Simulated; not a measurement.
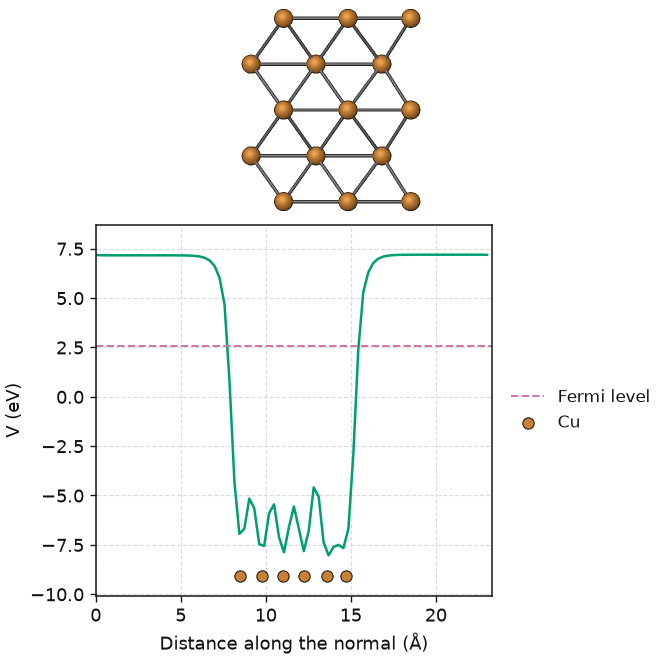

Plane-averaged electrostatic potential energy of an electron across the slab; circles at the bottom mark the heights of the atoms (positions after relaxation). The structure is drawn too.

Calculation on a (110) slab cut from Cu (Fm-3m), 6 atoms in the cell.

Level of theory: DFT PBEsol, scalar-relativistic, plane waves, PAW, no spin polarisation, 11×8×1 k mesh, 420 eV cutoff, Gaussian smearing of 0.1 eV.

Q: What is the work function?

A: The work function is 4.61 eV on the top face and 4.58 eV on the bottom face. The two vacuum levels nearly agree, so the slab has next to no dipole along its normal.

Q: How thick are slab and vacuum?

A: The outermost atoms are 6.2 Å apart, which leaves 17.1 Å of vacuum in a cell 23.3 Å high.

A run of the PBEsol relaxation behind this (6 atoms in its input) took 2.1 min of wall time on 2 threads of Intel Xeon Platinum 8259CL (Skylake/Cascade Lake), with a peak memory of 0.72 GiB. The host was shared, so the time is rough. The program was a development build.
